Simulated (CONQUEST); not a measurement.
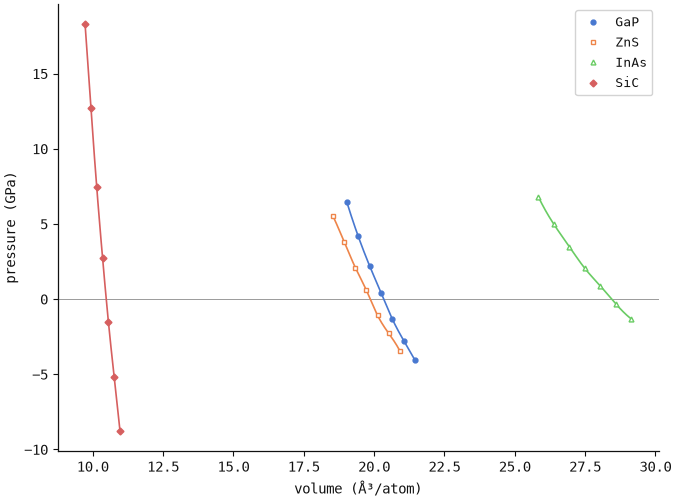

Calculation (CONQUEST 1.3): DFT in numerical atomic orbitals with pseudopotentials, no spin polarisation; energies at scaled volumes of the given cell, shape and fractions fixed, counted from the fit's minimum, third-order Birch-Murnaghan fit. Level: PBEsol.

- occupations: Fermi–Dirac
- smearing width: 0.05 eV
- potentials: PseudoDojo NC PBEsol

Caption: Pressure against volume, with one curve for each compound, for GaP, InAs, SiC and ZnS (all in space group F-43m (No. 216)).

Settings that differ: GaP: k mesh 7×7×5; ZnS: k mesh 7×7×5; InAs: k mesh 6×6×5; SiC: k mesh 9×9×6.

The fitted equilibrium volumes, smallest first, are SiC 10.478, ZnS 19.857, GaP 20.336, InAs 28.449 Å³/atom. The fitted bulk moduli, smallest first, are InAs 56.7, ZnS 74.4, GaP 86.0, SiC 209.3 GPa. For GaP, the pressure falls from 6.48 GPa at volume 19.03 Å³/atom to −4.07 GPa at 21.45 Å³/atom, and changes sign near 20.34 Å³/atom. For ZnS, the pressure falls from 5.50 GPa at volume 18.54 Å³/atom to −3.43 GPa at 20.91 Å³/atom, and changes sign near 19.86 Å³/atom. For InAs, the pressure falls from 6.80 GPa at volume 25.84 Å³/atom to −1.31 GPa at 29.14 Å³/atom, and changes sign near 28.45 Å³/atom.

Timing: 4 timed runs behind this (PBEsol equation of state) took 2.8 to 11 min of wall time each, on one thread of various Intel Xeon processors. The hosts were shared with other jobs.
